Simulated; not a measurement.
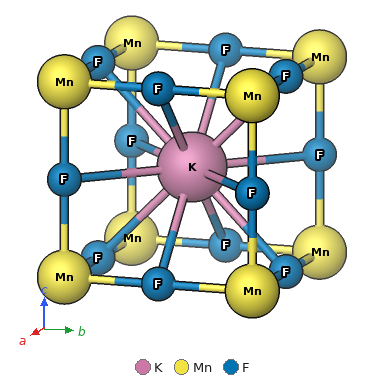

System: KMnF₃, space group Pm-3m (No. 221). The picture shows the cell.

Structure:
```xyz
5
Lattice="4.1869 0.0000 0.0000 0.0000 4.1869 0.0000 0.0000 0.0000 4.1869" Properties=species:S:1:pos:R:3 pbc="T T T"
K     2.0934    2.0934    2.0934
Mn    0.0000    0.0000    0.0000
F     2.0934    0.0000    0.0000
F     0.0000    2.0934    0.0000
F     0.0000    0.0000    2.0934
```

Calculation: several magnetic starts of one crystal ranked with cell and atoms relaxed in each order, signs over the magnetic atoms (u up, d down), a propagation vector with a half doubling the cell with reversed moments; plane-wave DFT of a periodic cell. Level: PBE.

- cell charge: 0 e
- exact exchange fraction: 0
- dispersion correction: none
- potentials: PAW default
- wave cutoff: 420 eV
- k mesh: 8x8x8
- k shift: none
- occupation rule: Gaussian
- occupation width: 0.02 eV

The k mesh is that of the cell as given; doubled cells use half as many points along the doubled vectors; key: 1 = non-magnetic; 2 = ferromagnetic; 3 = antiferromagnetic doubled q=(1/2 1/2 1/2).

Describe the result: the energy above the lowest of each magnetic start.

Among these starts the lowest is no. 3; the next, no. 2, is 15 meV/atom higher. In rising order: no. 3 (0), no. 2 (15), no. 1 (543), in meV/atom. The largest site moment, in μB, is 0.000 for no. 1, 4.196 for no. 2 and 4.132 for no. 3. The final order is non-magnetic for no. 1, ferromagnetic for no. 2 and antiferromagnetic for no. 3.

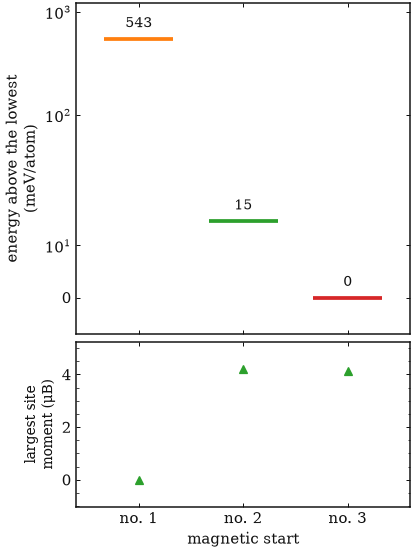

The energy axis is linear near zero and logarithmic beyond.

Run times: 3 timed runs behind this (PBE cell relaxation; inputs of 5 to 10 atoms) took 28 to 78 s of wall time each, on one thread of Arm Neoverse V2. Launch command: `dft run input.yaml --threads 1 --pin off --max-ram 2560MiB --backend cpu --events-out ev --progress --plain --runs-dir out`. The hosts were shared with other jobs. The program was a development build.
